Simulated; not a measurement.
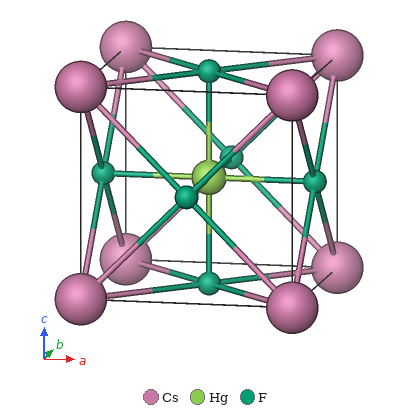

Drawn in the ball-and-stick manner and seen slightly off an axis. Thin lines show the conventional unit cell, with boundary atoms drawn in all their periodic places.

Counted as bonded: Cs–F up to 3.91 Å, F–Hg up to 2.46 Å (cut-off distances).

> Which compound is drawn?

CsHgF$_{3}$. The cell holds 1 Cs, 1 Hg, 3 F, counting shared atoms by their share.

> What lattice type does the structure have?

Primitive cubic.

> What is the Hermann-Mauguin symbol of the space group?

Pm-3m (No. 221), with Cs on 1a, Hg on 1b and F on 3c.

> Name the structure type.

Cubic perovskite.

It derives from a structure as deposited in the Crystallography Open Database. The cell was then strained or its atoms displaced on purpose. It went into a calculation with the program.

Timing: the PBEsol single point behind this (5 atoms in its input) needed 3.4 s on one thread (processor not recorded). The program was a development build.
